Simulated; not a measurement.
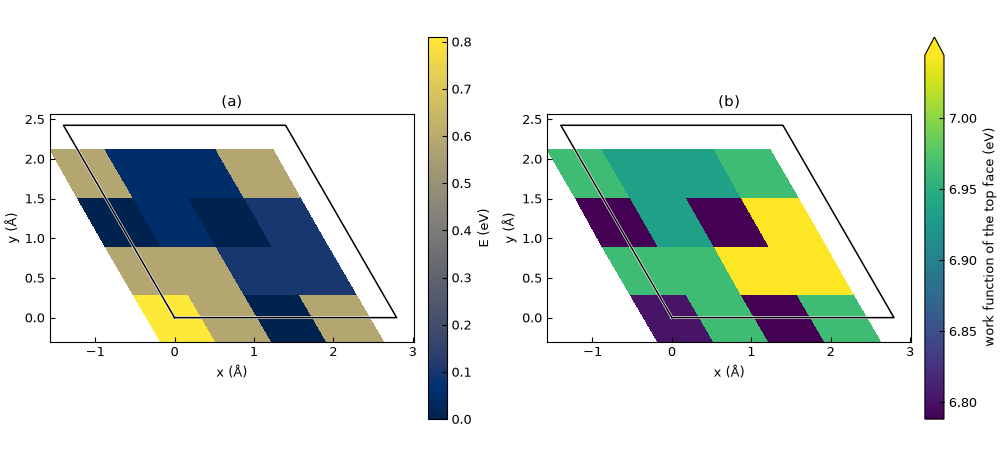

H on a LiPd(001) slab cut from the P-6m2 phase (4 atoms of substrate and one adsorbate in a 1 × 1 cell). One H atom a 1 × 1 cell is placed over a mesh of places on the rigid (0 0 1) surface, and only its height is relaxed. Places are given modulo a cell vector. The map is drawn in real space over the plane of the surface. Grid: 4 × 4 points. All energies are given in eV relative to the lowest grid point. This mesh misses the points at thirds of the hexagonal cell. With one adsorbate in each 1 × 1 cell, its nearest image is 2.8 Å away, so neighbouring adsorbates interact. Computed with DFT PBE, scalar-relativistic, plane waves, PAW.

Panel (a) is the energy and panel (b) the computed work function of the top face on the same grid.

In the figure: one coloured cell a grid point, the outline of one cell of the plane.

How does the work function of the top face vary over the map, and what is it at the lowest grid point?

It runs from 6.79 eV at a bridge site between two Li atoms, (0/4, 2/4) of the cell vectors to 7.04 eV at (2/4, 1/4) of the cell vectors [nearest 1 Li at 1.56 Å]. At the lowest grid point, a bridge site between two Li atoms, (0/4, 2/4) of the cell vectors, it is 6.79 eV.
